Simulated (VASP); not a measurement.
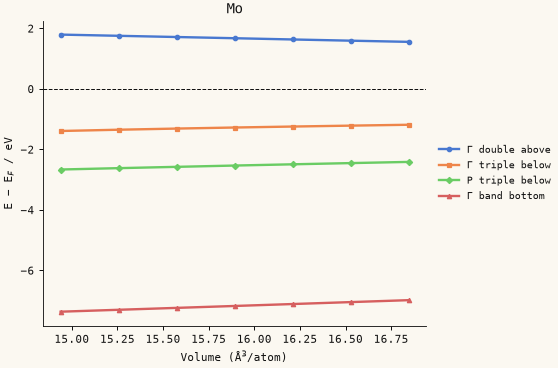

Levels at named k points against volume, from the Fermi level of each run. Each is named by its point, its degeneracy (spin aside) and its side of the Fermi level at the middle volume, where it is the nearest level on that side; the band bottom is the lowest valence level above the core-like shells.

System: bcc Mo, space group Im-3m (No. 229), 1 atom in the primitive cell. The cell is scaled at fixed shape and fractional positions; at the middle volume, cubic a = 3.168 Å. Method: PBEsol, VASP PAW PBE potentials, release 64 (Mo_sv), no spin polarisation, no spin-orbit coupling, 12×12×12 k mesh, 520 eV cutoff, Fermi-Dirac smearing of 0.05 eV (VASP 6.6.1).

> How does each level move against the Fermi level from 14.94 Å³/atom to 16.85 Å³/atom?

Γ double above goes from +1.79 to +1.55 eV, Γ triple below goes from −1.39 to −1.19 eV, P triple below goes from −2.67 to −2.42 eV and Γ band bottom goes from −7.37 to −6.99 eV.

> How does the occupied bandwidth scale with volume?

The Fermi level lies 7.37 eV above the band bottom at the smallest volume and 6.99 eV at the largest, a power law of about V^−0.44.

> Does any of these levels cross the Fermi level?

No: each stays on its side over the whole range; the nearest approach is 1.19 eV.

```csv
volume,Γ double above (eV),Γ triple below (eV),P triple below (eV),Γ band bottom (eV)
14.94 Å³/atom,1.79,−1.39,−2.67,−7.37
15.26 Å³/atom,1.75,−1.35,−2.62,−7.30
15.57 Å³/atom,1.71,−1.31,−2.58,−7.24
15.89 Å³/atom,1.67,−1.28,−2.54,−7.18
16.21 Å³/atom,1.63,−1.25,−2.50,−7.11
16.53 Å³/atom,1.59,−1.22,−2.46,−7.05
16.85 Å³/atom,1.55,−1.19,−2.42,−6.99
```

The PAW data sets were made with another functional. The Fermi level is that of this mesh and smearing. The pressure runs from 8 to −22 GPa along the series.

Wall-clock times: PBEsol single point, 7.8 s; PBEsol equation of state (6 runs), 8 to 13 s each. They ran on one MPI rank of AMD EPYC 7R13 (Zen 3). Launch command: `mpirun -np 1 vasp_std > vasp.out`. The times give a sense of scale, and aren't a controlled comparison. The hosts were shared with other jobs, which can slow a run.
